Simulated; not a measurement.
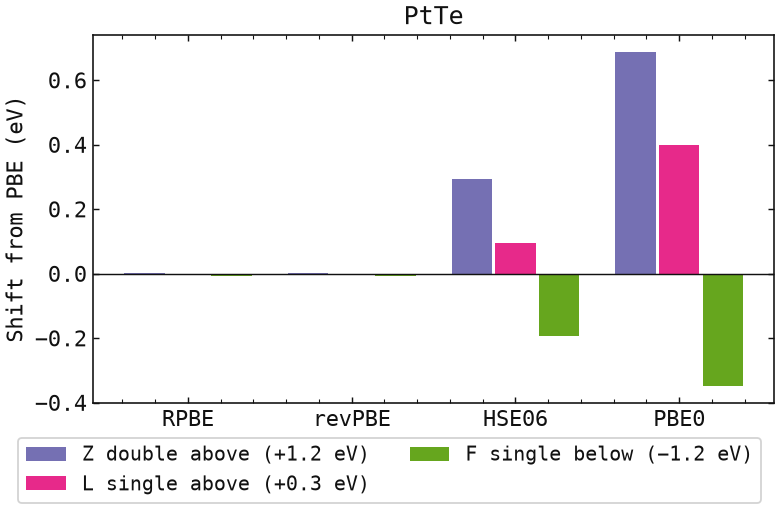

Levels near the Fermi level of PtTe, space group R-3m, 4 atoms in the primitive cell (a = 3.963 Å, c = 19.983 Å (hexagonal axes)), a metal, by five methods on one cell, as shifts from PBE. Each level is counted from the Fermi level of its run and named by k point, degeneracy (spin aside) and side; the legend gives its PBE energy. In reduced coordinates of the cell that was run, Z is (0.5, 0.5, 0.5), L is (0.5, 0, 0) and F is (0.5, 0.5, 0). The cell is at 5 GPa in PBE.

Which method departs most from PBE, and how?

Answer. PBE0: it moves Z double above by +0.69 eV, L single above by +0.40 eV and F single below by −0.35 eV. Exact exchange pushes filled levels down from the Fermi level and so widens the occupied bands. At these levels the other methods stay within 0.29 eV of PBE.

```csv
method,Z double above (eV),L single above (eV),F single below (eV)
PBE,1.24,0.31,−1.18
RPBE,1.25,0.30,−1.19
revPBE,1.25,0.30,−1.18
HSE06,1.54,0.40,−1.37
PBE0,1.93,0.71,−1.53
```

Settings. PBE: built-in PAW, 8×8×8 k mesh, 420 eV cutoff, Fermi-Dirac smearing of 0.05 eV. RPBE: built-in PAW, 8×8×8 k mesh, 420 eV cutoff, Fermi-Dirac smearing of 0.05 eV. revPBE: built-in PAW, 8×8×8 k mesh, 420 eV cutoff, Fermi-Dirac smearing of 0.05 eV. HSE06: built-in PAW, 6×6×6 k mesh, 420 eV cutoff, Fermi-Dirac smearing of 0.05 eV. PBE0: built-in PAW, 6×6×6 k mesh, 420 eV cutoff, Fermi-Dirac smearing of 0.05 eV. No run carries moments or holds spin-orbit coupling.

Spin-orbit coupling is left out, which matters for Pt and Te. RPBE, revPBE, HSE06 and PBE0: the PAW data sets were made with another functional. HSE06 and PBE0: the k mesh is thin for exact exchange. PBE0: unscreened exact exchange wrongly thins out the states at the Fermi level of a metal. The meshes or smearings differ, which moves the Fermi levels.

Wall-clock times with 4 atoms in the input: RPBE band structure, 11 s on 2 threads; revPBE band structure, 14 s on 2 threads; PBE single point, 15 s on one thread; PBE0 single point, 1.7 min on one NVIDIA H100 GPU, with 2 threads; HSE06 band structure, 3.8 min on one NVIDIA H100 GPU, with 2 threads. They ran on 1 to 2 threads of various AMD EPYC and Intel Xeon processors, plus one NVIDIA H100 GPU for 2 of the runs. The times give a sense of scale, and aren't a controlled comparison. The hosts were shared, and the program was a development build.
